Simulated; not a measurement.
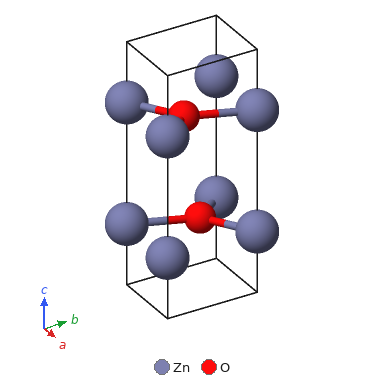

System: ZnO, space group P6_3/mmc (No. 194). The picture shows the cell.

Starting cell:
```yaml
crystal:
  lattice:
    - [3.26628, 0.00000, 0.00000]
    - [-1.63314, 2.82868, 0.00000]
    - [0.00000, 0.00000, 6.16885]
  atoms:
    - { symbol: Zn, position: [0.00000, 0.00000, 0.75000] }
    - { symbol: Zn, position: [0.00000, 0.00000, 0.25000] }
    - { symbol: O, position: [0.33333, 0.66667, 0.25000] }
    - { symbol: O, position: [0.66667, 0.33333, 0.75000] }
```

How it was computed, with an electronic-structure code: homogeneous strain of a crystal along one Voigt pattern with engineering shear, fractional coordinates fixed, by plane-wave density functional theory with PAW datasets, free energies less that of the undisturbed cell; scalar-relativistic. Level: PBE with D3(BJ), no spin polarisation.

- wave cutoff: 420 eV
- k mesh: 12×12×6
- occupations: Gaussian
- smearing width: 0.05 eV
- k shift: (0, 0, 0) (mesh steps)
- start: relaxed
- strain pattern: (1, -1, 0, 0, 0, 0) (xx yy zz yz xz xy with engineering shear)

Predict the energy change and tensile stress summed over the strain pattern against strain. The strain takes the values −0.0200, −0.0150, −0.0100, −0.0050, 0.0000, 0.0050, 0.0100, 0.0150, 0.0175, 0.0200.

The energy rises on both sides of the starting structure, which is therefore a minimum along this path. The energy change is 8.40 meV/atom at strain −0.0200 and 8.71 meV/atom at 0.0200; the lowest computed point is at strain 0.0000 (0.00 meV/atom). The tensile stress summed over the strain pattern rises from −9.4 GPa at strain −0.0200 to 9.9 GPa at 0.0200, and changes sign near 0.0000. The slope of tensile stress is 481 GPa.

```csv
strain,energy change (meV/atom),tensile stress summed over the strain pattern (GPa)
-0.0200,8.40,-9.4
-0.0150,4.74,-7.1
-0.0100,2.11,-4.7
-0.0050,0.53,-2.4
0.0000,0.00,0.0
0.0050,0.53,2.4
0.0100,2.15,4.9
0.0150,4.87,7.4
0.0175,6.65,8.6
0.0200,8.71,9.9
```

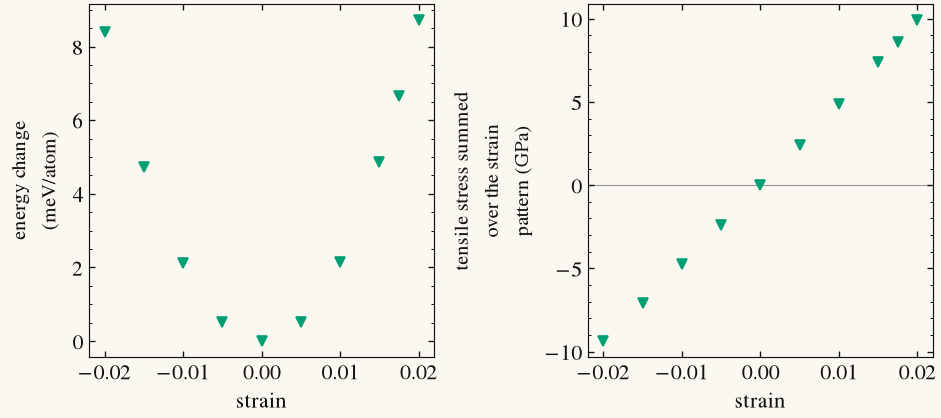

Cost: 10 of the runs behind this (PBE+D3(BJ) single point; inputs of 4 atoms) needed 2.1 to 3.9 s of wall time each (median 3.8 s), on one thread of AMD EPYC 9R45 (Zen 5). Launch command: `dft run input.yaml --threads 1 --pin off --max-ram 2560MiB --backend cpu --events-out ev --progress --plain --runs-dir out`. The hosts were shared, and the program was a development build.
